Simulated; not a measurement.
Take the following structure.

```yaml
crystal:
  lattice:
    - [12.57882, 0.00000, 0.00000]
    - [0.00000, 3.14143, 0.00000]
    - [0.00000, 0.00000, 5.44112]
  atoms:
    - { symbol: Mo, position: [0.00000, 0.00000, 0.28739] }
    - { symbol: Mo, position: [0.50000, 0.50000, 0.12072] }
    - { symbol: S, position: [0.37605, 0.00000, 0.33333] }
    - { symbol: S, position: [0.87605, 0.50000, 0.16667] }
    - { symbol: S, position: [0.62395, 0.00000, 0.33333] }
    - { symbol: S, position: [0.12395, 0.50000, 0.16667] }
    - { symbol: Mo, position: [0.00000, 0.50000, 0.78739] }
    - { symbol: Mo, position: [0.50000, 0.00000, 0.62072] }
    - { symbol: S, position: [0.37605, 0.50000, 0.83333] }
    - { symbol: S, position: [0.87605, 0.00000, 0.66667] }
    - { symbol: S, position: [0.62395, 0.50000, 0.83333] }
    - { symbol: S, position: [0.12395, 0.00000, 0.66667] }
```

> Summarise the structure in words.

Chemical formula MoS2. The symmetry is that of Amm2 (No. 38), on a base-centred orthorhombic lattice. Atoms per cell: 12 (4 Mo, 8 S). About every Mo there are six S in a distorted trigonal prismatic arrangement at 2.21 to 2.59 Å. About every S there are three Mo in a trigonal pyramidal arrangement at 2.21 to 2.59 Å. Some metal-metal contacts may not be counted. The contacts within bonding distance build MoS2 layers parallel to (100).

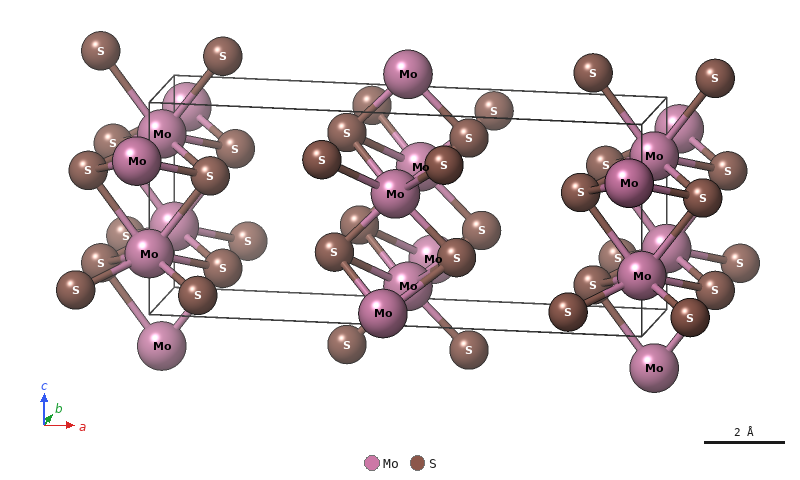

A ball-and-stick rendering, viewed slightly off an axis. The wireframe shows the conventional unit cell. Periodic images bonded to atoms of the box are shown as well.

The initial geometry was a structure as deposited in the Crystallography Open Database. The cell was then strained or its atoms displaced on purpose. It was run through an electronic-structure code as a DFT input.

At this level of theory the cell isn't at rest (compressed, at 4 GPa and forces up to 5.3 eV/Å), so its distances can differ from those at equilibrium, the more so the softer the solid.

Run time: the PBEsol single point behind this (6 atoms in its input) took 17 s of wall time on one thread of Intel Xeon Platinum 8488C (Sapphire Rapids), with a peak memory of 0.54 GiB. Launch command: `dft run input.yaml --threads 1 --pin off --max-ram 2560MiB --backend cpu --events-out ev --progress --plain --runs-dir out`. The host was shared, and the program was a development build.
